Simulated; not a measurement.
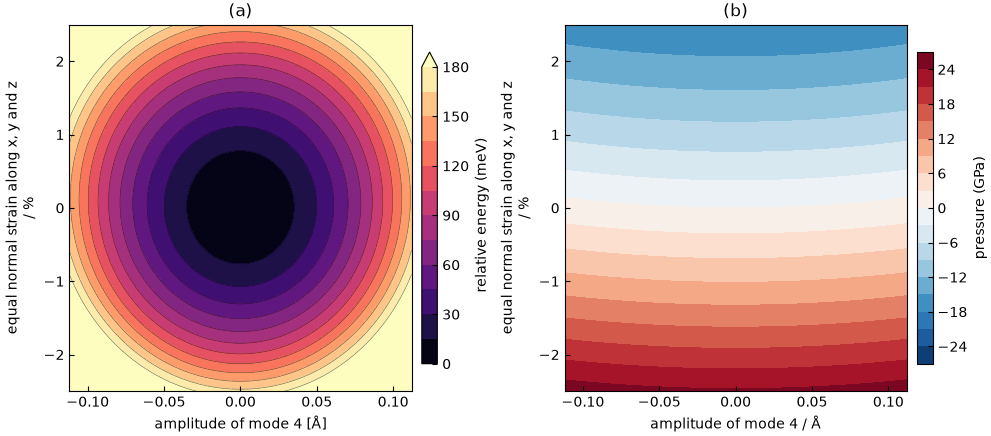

AlN (Fm-3m, No. 225; 4 atoms in the cell). The energy is mapped over a normal mode and a strain (zone-centre modes of the 4-atom cell of this scan, which folds in the wave vector (0, 1/2, 1/2) of the primitive cell) (x, y and z along the cube axes). First axis: amplitude of mode 4 (334 cm⁻¹), largest displacement in the unstrained cell. Second axis: equal normal strain along x, y and z. Nothing is relaxed (the pattern is fixed in fractional coordinates). The scan uses an 11 × 7 grid; 42 points were computed and 35 follow by symmetry. Points are written as (first, second). Energies: meV per cell, counted from the lowest grid point. Theory: DFT LDA, scalar-relativistic, plane waves, PAW. Settings: cutoff 520 eV, k-mesh 8×8×6 in the order of the run's cell vectors, gaussian smearing 0.05 eV, no spin polarisation.

Panel (a) is the energy and panel (b) the computed pressure on the same grid.

In the figure: filled contours, one colour for all values above the top of the scale. Between grid points the surface is interpolated.

**How does the pressure vary over the map, and what is it at the lowest grid point?**

It runs from −17.7 GPa at (0.000 Å, 2.50 %) to 25.7 GPa at (−0.112 Å, −2.50 %). At the lowest grid point, (0.000 Å, 0.00 %), it is 0.0 GPa.

Timing: the run behind this (4 atoms in its input) took 3.4 min (wall time) on one thread of Arm Neoverse N1. Command: `dft run input.yaml --threads 1 --pin off --max-ram 2048MiB --backend cpu --events-out ev --progress --plain --runs-dir out`. The host was shared, and the program was a development build.
